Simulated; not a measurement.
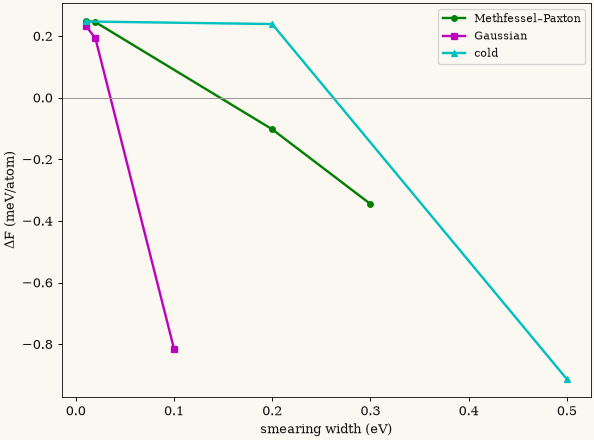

Free energy against smearing width for several smearing schemes.
System: SnO (Cmc2_1, 8 atoms in the cell).
Method: DFT PBE, scalar-relativistic, plane waves, PAW; cutoff 420 eV, 10×10×4 k-mesh.
ΔF is counted from the tetrahedron result.

How far does each scheme shift the free energy at its largest width?

Methfessel–Paxton smearing: within 1 meV/atom of zero at 0.3 eV. Gaussian smearing: within 1 meV/atom of zero at 0.1 eV. Cold smearing: within 1 meV/atom of zero at 0.5 eV. The width hardly matters here: ΔF stays within 1 meV/atom.

Timing: 11 timed runs behind this (PBE single point) needed 46 to 60 s of wall time each (median 53 s), on 2 threads of Intel Xeon at 2.5 GHz (Skylake/Cascade Lake) or Intel Xeon at 2.7 GHz. Shared hosts; development build.
